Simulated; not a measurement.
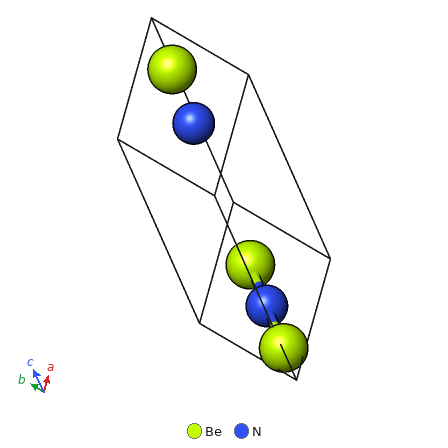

System: Be₃N₂, space group R3m (No. 160). The picture shows the cell.

Input of the run:
```
crystal:
  lattice:
    - [1.3755977346, 0.7942017224, 4.6734168655]
    - [-1.3755977346, 0.7942017224, 4.6734168655]
    - [0.0, -1.5884034448, 4.6734168655]
  atoms:
    - { symbol: Be, position: [0.8576492226, 0.8576492226, 0.8576492226] }
    - { symbol: Be, position: [0.3183579864, 0.3183579864, 0.3183579864] }
    - { symbol: Be, position: [0.0887616905, 0.0887616905, 0.0887616905] }
    - { symbol: "N", position: [0.2046152511, 0.2046152511, 0.2046152511] }
    - { symbol: "N", position: [0.7087158493, 0.7087158493, 0.7087158493] }
basis:
  ecutwfc: 420
kpoints:
  mp_grid: { grid: [9, 9, 9] }
hamiltonian:
  xc: pbesol
scf:
  occupations: { method: fixed }
output:
  forces: true
  stress: true
  eigenvalues: true
  polarization: {}
elastic:
  mode: relaxed_ion
  stencil: two_point
```

Method: proper piezoelectric stress tensor of an insulator from Berry phases at small strains, Voigt columns xx yy zz yz xz xy, Cartesian axes of the cell vectors; plane waves with PAW datasets, Γ-centred k mesh. Level: PBEsol, no spin polarisation.

- wave cutoff: 420 eV
- k mesh: 9×9×9
- occupations: fixed
- pressure: 25 GPa
- ions: relaxed
- strain amplitude: 0.002

What does the calculation give for the piezoelectric tensor e in Voigt notation?

The largest component is e33 = 1.75 C/m². Eight components exceed 1 % of the largest: e15 = −0.06, e16 = 0.31, e21 = 0.31, e22 = −0.31, e24 = −0.06, e31 = −0.66, e32 = −0.66, e33 = 1.75 C/m².

```json
{"": "x", "xx": "0.00", "yy": "0.00", "zz": "0.00", "yz": "0.00", "xz": "-0.06", "xy": "0.31"}
{"": "y", "xx": "0.31", "yy": "-0.31", "zz": "0.00", "yz": "-0.06", "xz": "0.00", "xy": "0.00"}
{"": "z", "xx": "-0.66", "yy": "-0.66", "zz": "1.75", "yz": "0.00", "xz": "0.00", "xy": "0.00"}
```

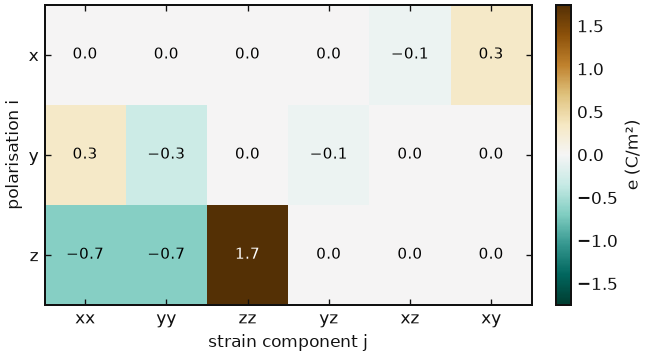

Keep in mind: odd k mesh can miss points on the zone edge.

Run time: the PBEsol elastic-constant run behind this (5 atoms in its input) took 4.8 min of wall time on one thread (processor not recorded). The program was a development build.
